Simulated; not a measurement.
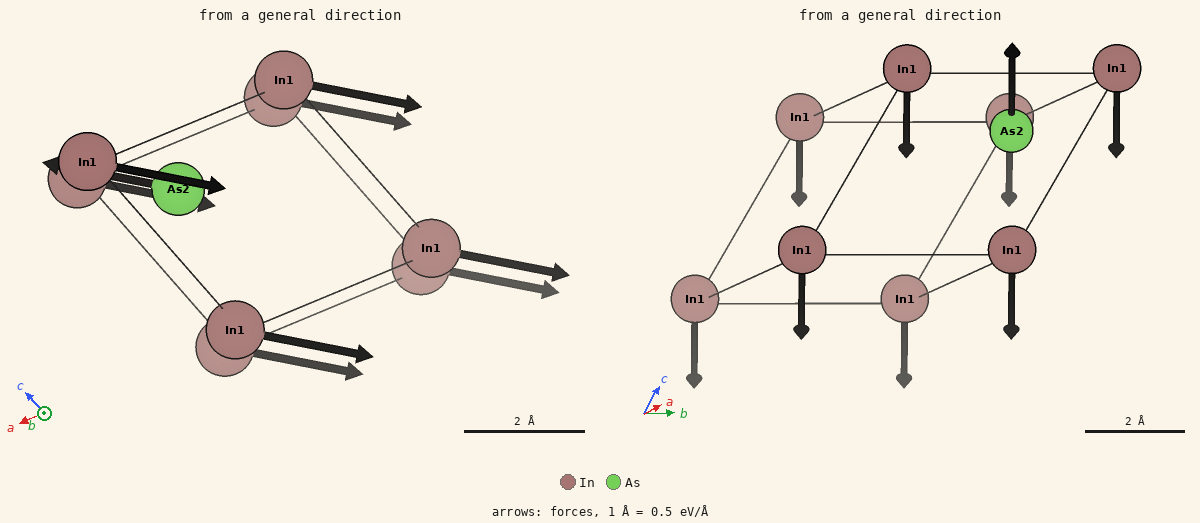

Spheres-only drawing of the structure, looking from two general directions. Thin lines show the simulation cell, with boundary atoms drawn in all their periodic places. The arrows are the computed forces on the atoms.

System: InAs. Theory: DFT PBEsol, scalar-relativistic, plane waves, PAW. Numerical settings: 420 eV cutoff, a 14×14×14 sampling of the Brillouin zone, Gaussian smearing of 0.15 eV, no spin polarisation.

Question: Is this an equilibrium geometry?

Answer: No. The atoms still feel forces of up to about 0.95 eV/Å, far above a usual threshold of 0.01 to 0.03 eV/Å.

Question: Where does the largest force act?

Answer: In1 and As2, about 0.95 eV/Å.

The cell started as a structure as deposited in the Crystallography Open Database. The cell was then strained or its atoms displaced on purpose. The program was used for an electronic-structure calculation on it.

Cost: the PBEsol single point behind this (2 atoms in its input) took 35 s on one thread of Arm Neoverse V1, with a peak memory of 0.68 GiB. The host was shared, and the program was a development build.
